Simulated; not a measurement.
System: Sr2NCl, space group R-3m, 4 atoms in the primitive cell. The cell is scaled at fixed shape and fractional positions. At 23.26 Å³/atom, a = 3.914 Å, c = 21.036 Å (hexagonal axes). PBEsol, built-in PAW set, no spin polarisation, no spin-orbit coupling, 9×9×9 k mesh, 420 eV cutoff.

At 23.26 Å³/atom the direct gap is 2.01 eV (Γ).

Question: How does this gap move from 21.89 Å³/atom to 24.17 Å³/atom?

Answer: Γ falls by 0.60 eV. A straight line against ln V has a slope of −6.0 eV at Γ.

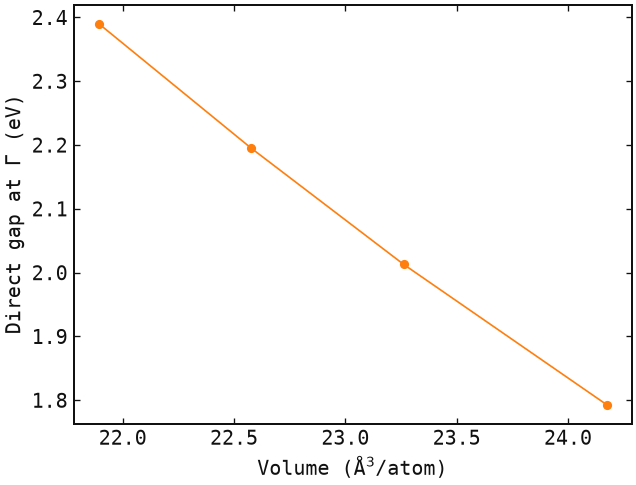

Direct gap at Γ.

| volume | Γ (eV) | pressure (GPa) |
| --- | --- | --- |
| 21.89 Å³/atom | 2.39 | 1.2 |
| 22.58 Å³/atom | 2.20 | −0.7 |
| 23.26 Å³/atom | 2.01 | −2.2 |
| 24.17 Å³/atom | 1.79 | −3.9 |

The smallest gap over all k points computed is 1.78, 1.82, 1.84 and 1.67 eV in turn; it lies up to 0.61 eV under the lowest value plotted. The PAW data sets were made with another functional. LDA, GGA and most meta-GGA functionals understate gaps. A mesh with an odd division misses points of the zone boundary, where a smaller gap can lie.

Run times: 4 timed runs behind this (inputs of 4 atoms) took 9.1 to 13 s of wall time each, on one thread of Arm Neoverse V2. Launch command: `dft run input.yaml --threads 1 --pin off --max-ram 4096MiB --backend cpu --events-out ev --progress --plain --runs-dir out`. The hosts were shared with other jobs. The program was a development build.
